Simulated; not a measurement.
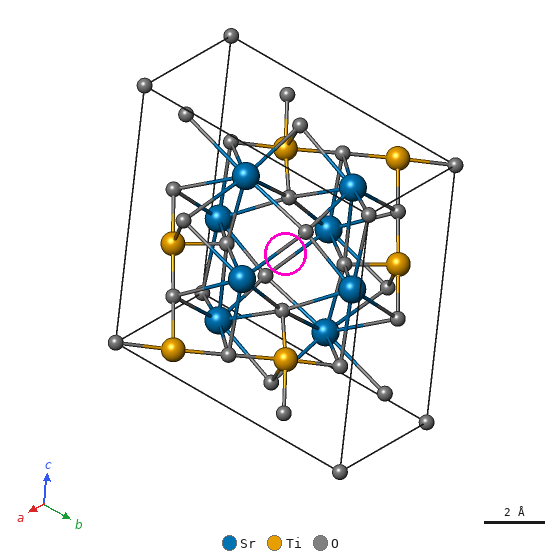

Crystal structure, ball-and-stick style, seen slightly off an axis. Thin lines show the supercell, with boundary atoms drawn in all their periodic places. The host is SrTiO3, in a cell of 35 sites, and the cell is neutral. A ring marks the defect's site.

> Where does the cell differ from the host, and how?

A titanium vacancy. Around the empty site lie six O at about 2.1 Å.

Computational set-up: DFT PBEsol, scalar-relativistic, plane waves, PAW, a basis cut at 420 eV, a 3×3×3 grid in reciprocal space, Gaussian smearing of 0.02 eV, collinear spins.

> Is there a net spin in the supercell?

Yes, a net moment of 4.0 μB per cell in this solution.

The atoms were relaxed in the host's cell with the program, DFT PBEsol, scalar-relativistic, plane waves, PAW.

Timing: the PBEsol relaxation behind this (34 atoms in its input) took 12 min (wall time) on 8 threads of Arm Neoverse V2, with a peak memory of 3.5 GiB. The machine was shared, so the time is rough. The program was a development build.
